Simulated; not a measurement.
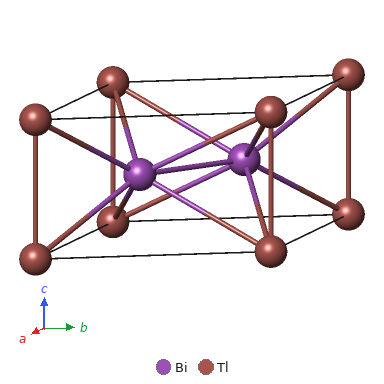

System: a slab cut from TlBi₂ (slab content Tl₄Bi₈), space group P6/mmm (No. 191). The picture shows the bulk cell.

Starting cell:
```
CELL_PARAMETERS angstrom
5.76530 0.00000 0.00000
-2.88260 4.99290 0.00000
0.00000 0.00000 3.39550
ATOMIC_POSITIONS crystal
Bi 0.66667 0.33333 0.50000
Bi 0.33333 0.66667 0.50000
Tl 0.00000 0.00000 0.00000
```

Computed with an electronic-structure code: spacing and rumpling of the atomic planes of a slab cut from the relaxed bulk cell along the Miller plane (conventional indices), bottom to top, after all atoms relax, plane waves with PAW datasets, Γ-centred k mesh. Level: PBE, no spin polarisation.

space group in which the indices count 191; Miller index h 1; Miller index k 0; Miller index l 1; top plane Bi; bottom plane Bi; planes 12; surface cell (1, 1); slab thickness as cut 9.36 Å; vacuum 15 Å; surface area 34.81 Å²; surface a 5.765 Å; surface b 6.691 Å; surface angle 115.5 °; slab atoms 12; wave cutoff 420 eV; k mesh 7×6×1; occupations Gaussian; smearing width 0.1 eV; boundary dipole corrected.

Predict the spacing change of each pair of planes. The cases: 1–2; 2–3; 3–4; 4–5; 5–6; 6–7; 7–8; 8–9; 9–10; 10–11; 11–12.

The least value, −0.395 Å, is that of 3–4 and 9–10, and the largest, 0.382 Å, that of 2–3 and 10–11.

| pair of planes | spacing change (Å) | spacing to next (Å) | content of the two planes |
| --- | --- | --- | --- |
| 1–2 | −0.357 | 0.111 | Bi and Tl |
| 2–3 | 0.382 | 0.850 | Tl and Bi |
| 3–4 | −0.395 | 1.477 | Bi and Bi |
| 4–5 | 0.338 | 0.806 | Bi and Tl |
| 5–6 | −0.243 | 0.225 | Tl and Bi |
| 6–7 | 0.337 | 2.208 | Bi and Bi |
| 7–8 | −0.243 | 0.225 | Bi and Tl |
| 8–9 | 0.338 | 0.806 | Tl and Bi |
| 9–10 | −0.395 | 1.477 | Bi and Bi |
| 10–11 | 0.382 | 0.850 | Bi and Tl |
| 11–12 | −0.357 | 0.111 | Tl and Bi |

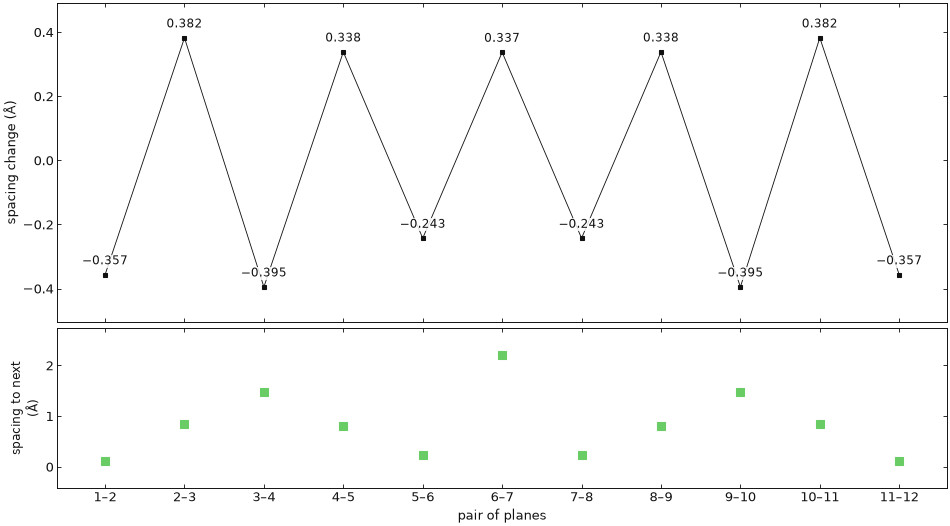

Caveats: k mesh lowers the symmetry; k mesh lowers the symmetry in the bulk run; no spin-orbit coupling, which matters for these elements; the slab's middle relaxes too; xc potential rough in thin density.

Wall times: PBE cell relaxation (3 atoms), 16 s; PBE single point (2 runs, 3 to 12 atoms), 5.1 to 93 s each; PBE relaxation (12 atoms), 13 min. They ran on 4 threads of Arm Neoverse V2. Launch command: `dft run input.yaml --threads 4 --pin off --max-ram 10240MiB --backend cpu --events-out ev --progress --plain --runs-dir out`. Each time covers all that its run computed. The hosts were shared, so the times are rough. The program was a development build.
